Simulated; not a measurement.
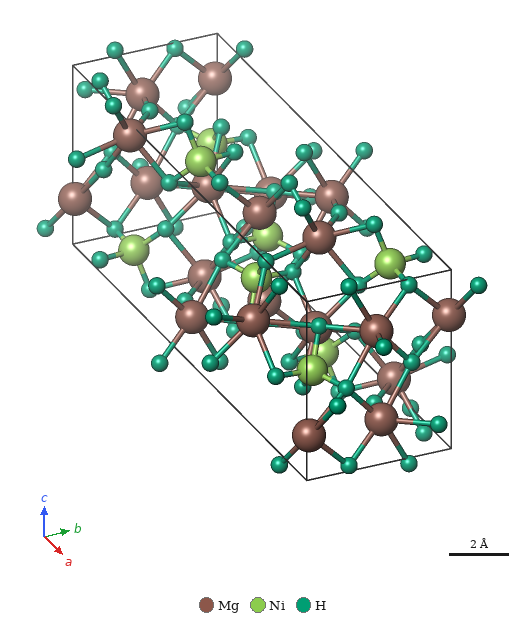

*The structure (ball-and-stick view of the cell 2 times as large as that of the calculation, set on its symmetry axes, seen at an oblique angle; bonded neighbours outside the cell are drawn too).*

## Band-structure calculation of Mg2NiH4 (part 1 of 2)

Mg2NiH4 (C2/c, 28 atoms in the cell), computed with DFT PBEsol, scalar-relativistic, plane waves, PAW, no spin polarisation.

The structure derives from a Materials Project entry.

## Input file
```yaml
crystal:
  lattice:
    - [7.0536260396, -3.1706704192, 0.0126536654]
    - [7.0536260396, 3.1706704192, 0.0126536654]
    - [-2.511387777, 0.0, 5.8948162162]
  atoms:
    - { symbol: Mg, position: [0.7757213633, 0.7501134704, 0.0805045885] }
    - { symbol: Mg, position: [0.2498865296, 0.2242786367, 0.4194954115] }
    - { symbol: Mg, position: [0.2242786367, 0.2498865296, 0.9194954115] }
    - { symbol: Mg, position: [0.7501134704, 0.7757213633, 0.5805045885] }
    - { symbol: Mg, position: [0.9841576121, 0.0158423879, 0.25] }
    - { symbol: Mg, position: [0.0158423879, 0.9841576121, 0.75] }
    - { symbol: Mg, position: [0.4826495246, 0.5173504754, 0.25] }
    - { symbol: Mg, position: [0.5173504754, 0.4826495246, 0.75] }
    - { symbol: Ni, position: [0.888333167, 0.3496297719, 0.0819630198] }
    - { symbol: Ni, position: [0.6503702281, 0.111666833, 0.4180369802] }
    - { symbol: Ni, position: [0.111666833, 0.6503702281, 0.9180369802] }
    - { symbol: Ni, position: [0.3496297719, 0.888333167, 0.5819630198] }
    - { symbol: H, position: [0.8993923382, 0.5146794573, 0.3038914207] }
    - { symbol: H, position: [0.4853205427, 0.1006076618, 0.1961085793] }
    - { symbol: H, position: [0.1006076618, 0.4853205427, 0.6961085793] }
    - { symbol: H, position: [0.5146794573, 0.8993923382, 0.8038914207] }
    - { symbol: H, position: [0.8282884124, 0.4475258034, 0.8730875217] }
    - { symbol: H, position: [0.5524741966, 0.1717115876, 0.6269124783] }
    - { symbol: H, position: [0.1717115876, 0.5524741966, 0.1269124783] }
    - { symbol: H, position: [0.4475258034, 0.8282884124, 0.3730875217] }
    - { symbol: H, position: [0.7233458233, 0.2888146164, 0.0415623891] }
    - { symbol: H, position: [0.7111853836, 0.2766541767, 0.4584376109] }
    - { symbol: H, position: [0.2766541767, 0.7111853836, 0.9584376109] }
    - { symbol: H, position: [0.2888146164, 0.7233458233, 0.5415623891] }
    - { symbol: H, position: [0.1369018207, 0.1119913732, 0.079427758] }
    - { symbol: H, position: [0.8880086268, 0.8630981793, 0.420572242] }
    - { symbol: H, position: [0.8630981793, 0.8880086268, 0.920572242] }
    - { symbol: H, position: [0.1119913732, 0.1369018207, 0.579427758] }
basis:
  ecutwfc: 420
kpoints:
  mp_grid: { grid: [6, 6, 6] }
  band_path:
    path:
      - [[0.0, 0.0, 0.0], [-0.30959215, 0.30959215, 0.0]]
      - [[-0.69040785, -0.30959215, 0.0], [-0.5, -0.5, 0.0], [0.0, 0.0, 0.0], [-0.5, -0.5, 0.5], [-0.74161573, -0.25838427, 0.5]]
      - [[-0.25838427, 0.25838427, 0.5], [0.0, 0.0, 0.5], [0.0, 0.0, 0.0]]
      - [[-0.5, 0.0, 0.5], [0.0, 0.0, 0.0], [-0.5, 0.0, 0.0]]
    npoints: 10
hamiltonian:
  xc: pbesol
scf:
  occupations: { method: gaussian, width: 0.02 }
  n_extra_bands: 70
output:
  forces: true
  stress: true
  eigenvalues: true
  populations: true
  dos: { projected: true, de: 0.02, nscf_kmesh: { grid: [9, 9, 9] } }
  bader: false
  write_density: true
  write_potential: true
  elf: true
  volumetric_format: npy
```

Launch command:
```bash
dft run input.yaml --threads 8 --pin off --max-ram 22528MiB --backend cpu --events-out ev --progress --plain --runs-dir out
```

## Output
```
scf.n_extra_bands = 70 over 84 filled bands (N_el = 168.0): the run solves 154 bands
Engine: dft, x86_64-unknown-linux-gnu
Pseudopotentials: kind: paw
Pseudopotential: Mg, paw, valence charge 10, recommended cutoff 420 eV (normal), Mg.paw
Pseudopotential: Ni, paw, valence charge 18, recommended cutoff 420 eV (normal), Ni.paw
Pseudopotential: H, paw, valence charge 1, recommended cutoff 420 eV (normal), H.paw
Functional definition: PBEsol
  exchange = pbesol_x
  correlation = pbesol_c
Crystal: 28 atoms, lattice volume = 263.873 Å³
Basis set: ecut = 420 eV, 5167 PW (Γ), exchange–correlation on 108×108×90 points (8 copies of the dense FFT grid, shifted against one another)
Bands: 154, of which v1, the nominal top of the filled ones, is band 84 counted from 1 (83 counted from 0)
Symmetry: 4 space group operations
Space group: C2/c (ITA 15), of the structure as read, at distance tolerance 6.4e-5 Å
k-points: 68 of 216
Non-local potential: Mg, projectors of the file, l = 0: 3, l = 1: 2, l = 2: 1
Non-local potential: Ni, projectors of the file, l = 0: 3, l = 1: 2, l = 2: 3, l = 3: 1
Non-local potential: H, projectors of the file, l = 0: 2, l = 1: 1
PAW form: soft (Blöchl's): semilocal exchange-correlation on the pseudo side does not see the compensation charge
PAW frozen core: Mg, regenerated for the run's functional, and the local potential with it (the file was generated under x = pbe(κ = 0.804, μ = 0.2195149727645171), c = pbe(β = 0.06672455060314922))
PAW frozen core: Ni, regenerated for the run's functional, and the local potential with it (the file was generated under x = pbe(κ = 0.804, μ = 0.2195149727645171), c = pbe(β = 0.06672455060314922))
PAW one-centre angular grid: Mg, 110 points (default); XC on 64 Gauss nodes
PAW one-centre angular grid: Ni, 590 points (default); XC on 64 Gauss nodes
PAW one-centre angular grid: H, 110 points (default); XC on 64 Gauss nodes
Initial density: superposition of atomic densities (neutral atoms: chi_scale 0, normalization atom), corrected by the library's trained network
Initial wavefunctions: pseudopotential atomic-orbital guess
Functional: x = pbesol(κ = 0.804, μ = 0.12345679012345678), c = pbesol(β = 0.046)
SCF iter   1: F=—  HF=-38774.663927 eV  |F-HF|=—  |Δ(HF+E_count)|=         —  Δρ=8.18e-3  dr2=1.13e-1  ethr=1.77e-3  ⟨swp⟩=6.0  Hψ=46017  notcnv=0  defer=2236
preconditioner: auto → Resta (q_TF=auto, 2.531 Å⁻¹)  ε∞=2.9  [insulator: Δε(μ)=1.484 eV  Ē_g=13.927 eV  σ=0.020 eV  W_gap=1.00  n_scr=68 (ndim 8)  ℏωp=19.4 eV  f_vac=0.018  D(μ)=0.00/eV (n_scr^D=0)  ε∞_Penn≈2.9]
SCF iter   2: F=—  HF=-38774.645991 eV  |F-HF|=—  |Δ(HF+E_count)|=   1.79e-2  Δρ=8.32e-3  dr2=1.57e-1  ethr=6.76e-5  ⟨swp⟩=2.0  Hψ=14122  notcnv=0  defer=4343
SCF iter   3: F=—  HF=-38774.646353 eV  |F-HF|=—  |Δ(HF+E_count)|=   3.61e-4  Δρ=1.04e-2  dr2=1.90e-1  ethr=6.76e-5  ⟨swp⟩=3.0  Hψ=9182  notcnv=0  defer=4343
SCF iter   4: F=—  HF=-38774.626040 eV  |F-HF|=—  |Δ(HF+E_count)|=   2.03e-2  Δρ=1.72e-3  dr2=6.54e-3  ethr=6.76e-5  ⟨swp⟩=2.0  Hψ=8009  notcnv=0  defer=4343
SCF iter   5: F=—  HF=-38774.624749 eV  |F-HF|=—  |Δ(HF+E_count)|=   1.29e-3  Δρ=1.99e-4  dr2=1.14e-4  ethr=3.89e-6  ⟨swp⟩=2.0  Hψ=14462  notcnv=0  defer=4343
SCF iter   6: F=—  HF=-38774.624776 eV  |F-HF|=—  |Δ(HF+E_count)|=   2.70e-5  Δρ=1.45e-4  dr2=4.37e-5  ethr=6.81e-8  ⟨swp⟩=2.0  Hψ=8514  notcnv=0  defer=4343
SCF iter   7: F=—  HF=-38774.624671 eV  |F-HF|=—  |Δ(HF+E_count)|=   1.06e-4  Δρ=6.47e-5  dr2=8.68e-6  ethr=2.60e-8  ⟨swp⟩=1.1  Hψ=6139  notcnv=0  defer=4343
SCF iter   8: F=-38774.624670 eV  HF=-38774.624670 eV  |F-HF|=2.97e-8  |Δ(HF+E_count)|=   4.20e-7  Δρ=3.13e-6  dr2=3.28e-8  ethr=5.95e-11  ⟨swp⟩=15.3  Hψ=88750  notcnv=0
SCF 1 converged in 8 iterations: F = -38774.624670 eV  dr2 = 3.28e-8
  greatest PAW one-centre occupation: 1.001 electrons in one spin orbital (limit 2), on the Ni atom at site 11 (counted from 0), in its partial waves of l = 1
NSCF: frozen V_eff on 94 k-points
NSCF: frozen V_eff on 205 k-points
SCF converged after 8 iterations
Free energy (F): -38774.624670 eV
Harris-Foulkes:  -38774.624670 eV  (|F-HF|=2.97e-8)
Internal energy: -38774.624670 eV  (E = F + TS)
E sigma→0 (E₀):  -38774.624670 eV
Fermi energy:    7.485896 eV
--- Per-component energies (eV) ---
  E_band       = -4654.485157
  E_kinetic    = 1972.785797
  E_local      = -33392.594566  (includes V_loc(G=0)·N_el)
  E_nonlocal   = 3322.913337
  E_hartree    = 13342.573139
  E_xc         = -719.683284
  E_vxc        = -933.877415  (∫ρ·V_xc dr)
  E_paw        = -8631.635995  (= ΣΔE_a)
  E_vpaw       = -2308.837778  (= ΣTr[D̂ρ^β])
  E_aug_tail   = -0.017458  (compensation charges beyond the density's cutoff)
  E_ewald      = -14670.225692
  E_core_change = 1.260054  (= ΣΔE_core)
  E_smearing   = -0.000000  (= −TS)
  E_closure    = -0.000000  (closes the sum)
  Σ components = -38774.624670   (vs F -38774.624670, Δ=0.00e0)
--- Forces (eV/Å), atoms counted from 1 ---
  atom   1  Mg     0.00148170    -0.00033971    -0.00086236
  atom   2  Mg    -0.00148170    -0.00033971     0.00086236
  atom   3  Mg    -0.00148170     0.00033971     0.00086236
  atom   4  Mg     0.00148170     0.00033971    -0.00086236
  atom   5  Mg     0.00000000     0.00337352     0.00000000
  atom   6  Mg     0.00000000    -0.00337352     0.00000000
  atom   7  Mg     0.00000000     0.00059911     0.00000000
  atom   8  Mg     0.00000000    -0.00059911     0.00000000
  atom   9  Ni     0.00205951     0.00066842     0.00222736
  atom  10  Ni    -0.00205951     0.00066842    -0.00222736
  atom  11  Ni    -0.00205951    -0.00066842    -0.00222736
  atom  12  Ni     0.00205951    -0.00066842     0.00222736
  atom  13  H     -0.00069044     0.00013250     0.00058583
  atom  14  H      0.00069044     0.00013250    -0.00058583
  atom  15  H      0.00069044    -0.00013250    -0.00058583
  atom  16  H     -0.00069044    -0.00013250     0.00058583
  atom  17  H      0.00209237    -0.00026045    -0.00087118
  atom  18  H     -0.00209237    -0.00026045     0.00087118
  atom  19  H     -0.00209237     0.00026045     0.00087118
  atom  20  H      0.00209237     0.00026045    -0.00087118
  atom  21  H      0.00077148     0.00031799    -0.00308046
  atom  22  H     -0.00077148     0.00031799     0.00308046
  atom  23  H     -0.00077148    -0.00031799     0.00308046
  atom  24  H      0.00077148    -0.00031799    -0.00308046
  atom  25  H      0.00225704     0.00131850     0.00037718
  atom  26  H     -0.00225704     0.00131850    -0.00037718
  atom  27  H     -0.00225704    -0.00131850    -0.00037718
  atom  28  H      0.00225704    -0.00131850     0.00037718
  max |Σ_I F_I| component: 1.36e-18 eV/Å
--- Stress (GPa, compression-positive) ---
       -0.009412       0.000000      -0.011764
        0.000000      -0.015795       0.000000
       -0.011764       0.000000       0.000191
  P = ⅓ Tr σ = -0.0083 GPa (-0.083 kbar)
--- Band table (eV; the first three rows and the last of 68) ---
  k-point 0: bands = ["-95.8748", "-95.8747", "-95.8747", "-95.8747", "-68.3610", "-68.3603", "-68.3601", "-68.3594", "-68.3192", "-68.3183", "-68.1920", "-68.1911", "-56.4682", "-56.4682", "-56.4682", "-56.4682", "-56.4416", "-56.4416", "-56.4416", "-56.4416", "-56.3706", "-56.3706", "-56.3706", "-56.3706", "-35.3357", "-35.3324", "-35.3312", "-35.3275", "-35.3120", "-35.3099", "-35.2993", "-35.2991", "-35.2798", "-35.2787", "-35.2761", "-35.2740", "-35.2726", "-35.2707", "-35.2617", "-35.2568", "-35.2550", "-35.2509", "-35.1409", "-35.1401", "-35.1394", "-35.1377", "-35.1348", "-35.1222", "-2.5506", "0.0740", "0.1808", "0.4189", "0.6212", "0.9436", "1.0455", "1.2327", "1.5137", "1.6749", "1.8062", "2.2644", "2.3914", "2.6414", "2.9376", "2.9939", "4.1762", "4.3891", "4.5101", "4.5301", "4.7145", "4.7282", "4.7511", "5.0942", "5.1139", "5.1329", "5.1963", "5.3275", "5.4009", "5.4507", "5.5278", "5.5850", "5.7160", "6.3342", "6.6181", "6.7437", "8.8552", "8.9460", "9.2204", "9.6072", "10.0465", "10.1900", "10.7644", "10.7976", "11.1270", "11.1308", "11.5708", "11.6324", "11.7506", "12.0234", "12.2408", "12.7360", "12.7598", "13.3761", "13.3845", "13.4596", "15.0281", "15.1876", "15.2342", "15.3254", "15.3260", "15.8253", "15.9404", "16.4966", "16.5889", "16.6191", "16.7972", "17.0677", "17.1182", "17.2105", "17.4981", "17.8921", "17.8928", "18.0622", "18.3078", "18.6454", "18.7461", "18.9188", "19.1460", "19.2607", "19.2925", "19.3434", "19.4964", "19.5539", "19.8623", "20.2997", "20.9005", "20.9199", "21.4270", "21.5316", "22.2014", "22.2100", "22.6352", "22.8741", "23.1101", "23.3190", "23.6785", "23.9842", "24.1203", "24.2099", "24.3170", "24.4967", "24.7906", "24.8438", "24.9477", "25.2189"]
```

Run time: the PBEsol single point behind this (28 atoms in its input) took 3.1 min on 8 threads of Intel Xeon at 2.5 GHz (Skylake/Cascade Lake), with a peak memory of 5.1 GiB. The host was shared with other jobs. The program was a development build.
